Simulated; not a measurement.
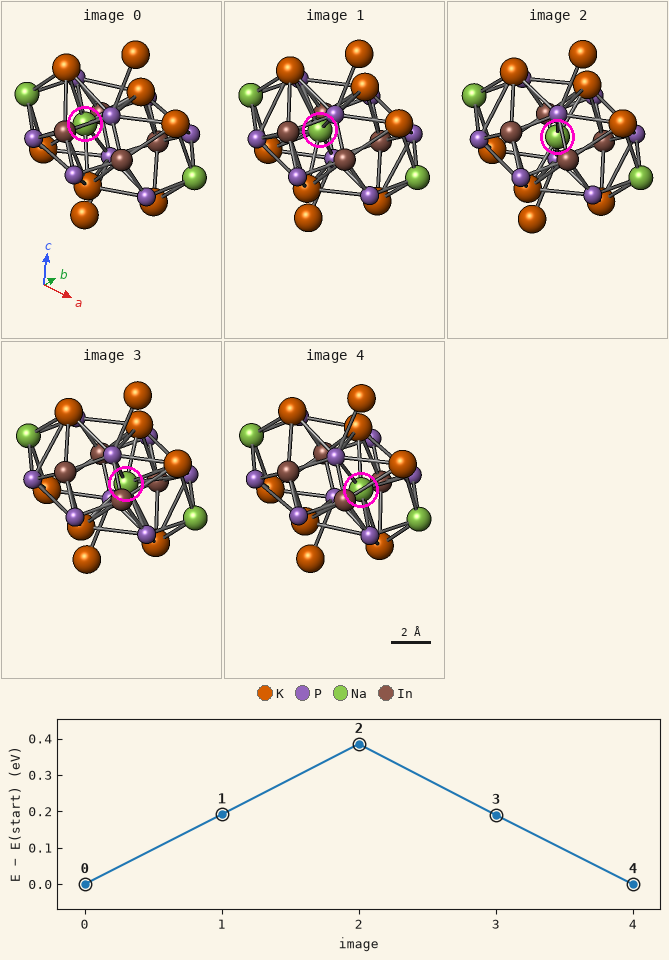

A search for the minimum-energy path of a defect cell of composition K$_{8}$Na$_{3}$In$_{4}$P$_{8}$ with a Na vacancy (23 atoms in the cell) by the nudged elastic band. Images are numbered from 0 (start) to 4 (end). The picture is a ball-and-stick view of the atoms within 5.8 Å of the middle of the path, seen slightly off an axis. The moving atom is ringed, with any periodic copies. Bonds to atoms that aren't drawn are left out.

Theory: DFT, PAW plane waves, PBE. Set-up: plane-wave cutoff 420 eV; k-point mesh 1 × 2 × 2; Fermi-Dirac smearing 0.1 eV; 3 movable images; climbing image; force threshold 0.05 eV/Å; iteration limit 40.

> What happens along the path, and what is the barrier?

The two ends have the same energy, and the highest point, image 2, lies 0.39 eV above the start. It is a vacancy jump: a nearby atom moves into the empty site and leaves its own site empty. A Na atom travels furthest, 3.14 Å from end to end, along +a, on a straight line. At the highest image its nearest neighbour (P) is 2.72 Å away, against 2.94 Å at the start, and the surrounding atoms stand up to 0.31 Å off the mean of their end positions. The band converged in 5 iterations. The largest component of the band force went from 0.73 to 0.022 eV/Å. The climbing image converged on the top of the path. Its curvatures weren't checked.

Limits of the set-up: the k-point mesh may be coarse for a cell with partly filled bands; the periodic images lie only 6.8 Å apart, so the values are limited by the cell's size.

The run took 2.1 min on 4 threads of Intel(R) Xeon(R) Platinum 8488C (Sapphire Rapids), with other jobs on the host, peak memory 2.6 GiB.
